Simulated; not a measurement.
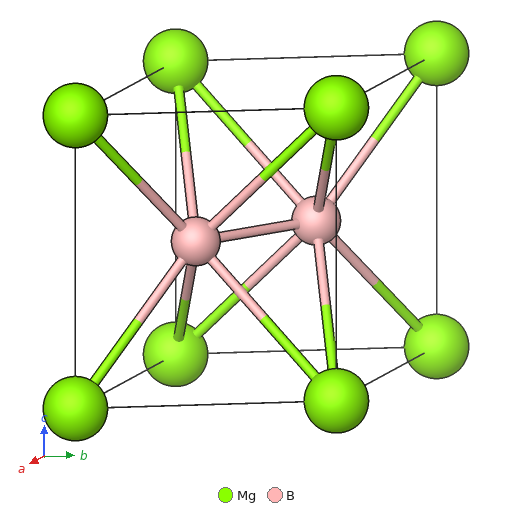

System: MgB₂, space group P6/mmm (No. 191). The picture shows the conventional cell.

Starting cell:
```cif
data_structure
_symmetry_space_group_name_H-M 'P 1'
_symmetry_Int_Tables_number 1
_cell_length_a 3.0850
_cell_length_b 3.0850
_cell_length_c 3.5230
_cell_angle_alpha 90.000
_cell_angle_beta 90.000
_cell_angle_gamma 120.000
_cell_volume 29.04
loop_
_atom_site_label
_atom_site_type_symbol
_atom_site_fract_x
_atom_site_fract_y
_atom_site_fract_z
_atom_site_occupancy
Mg1 Mg 0.00000 0.00000 0.00000 1
B1 B 0.66667 0.33333 0.50000 1
B2 B 0.33333 0.66667 0.50000 1
```

Calculation: all-electron LAPW DFT, no spin polarisation; energies at scaled volumes of the given cell, shape and fractions fixed, counted from the fit's minimum, third-order Birch-Murnaghan fit. Level: PBEsol.

k mesh 10×10×8; occupations Fermi–Dirac; smearing width 0.05 eV; potentials all electron LAPW, scalar relativistic; program settings basis error eV/atom 0.001.

Describe the result: the energy and pressure against volume. The volume takes the values 9.10, 9.29, 9.49, 9.68, 9.87, 10.07, 10.26 Å³/atom.

A third-order Birch–Murnaghan fit gives V0 = 9.48 Å³/atom, B0 = 156 GPa and B′ = 3.6. The energy is 8.07 meV/atom at volume 9.10 Å³/atom and 27.37 meV/atom at 10.26 Å³/atom; the lowest computed point is at volume 9.49 Å³/atom (0.00 meV/atom), in a single well. The pressure falls from 6.95 GPa at volume 9.10 Å³/atom to −10.62 GPa at 10.26 Å³/atom, and changes sign near 9.48 Å³/atom.

```csv
volume (Å³/atom),energy (meV/atom),pressure (GPa)
9.10,8.07,6.95
9.29,1.93,3.29
9.49,0.00,-0.03
9.68,1.91,-3.06
9.87,7.30,-5.82
10.07,15.89,-8.33
10.26,27.37,-10.62
```

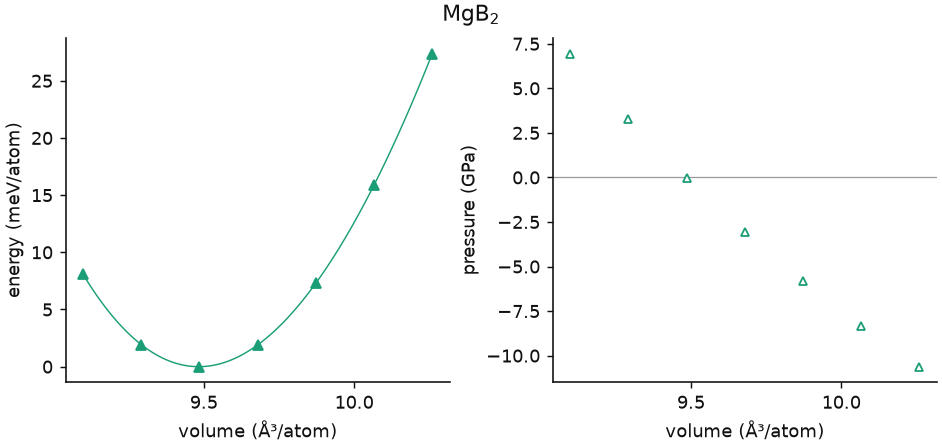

Caveats: the atomic fractions, and in a volume scan the shape, are frozen while scaling, which makes layered, chain and framework solids too stiff.

Cost: a run of the PBEsol equation of state behind this (3 atoms in its input) took 31 s of wall time on 2 threads of Arm Neoverse V1. The host was shared with other jobs. The program was a development build.
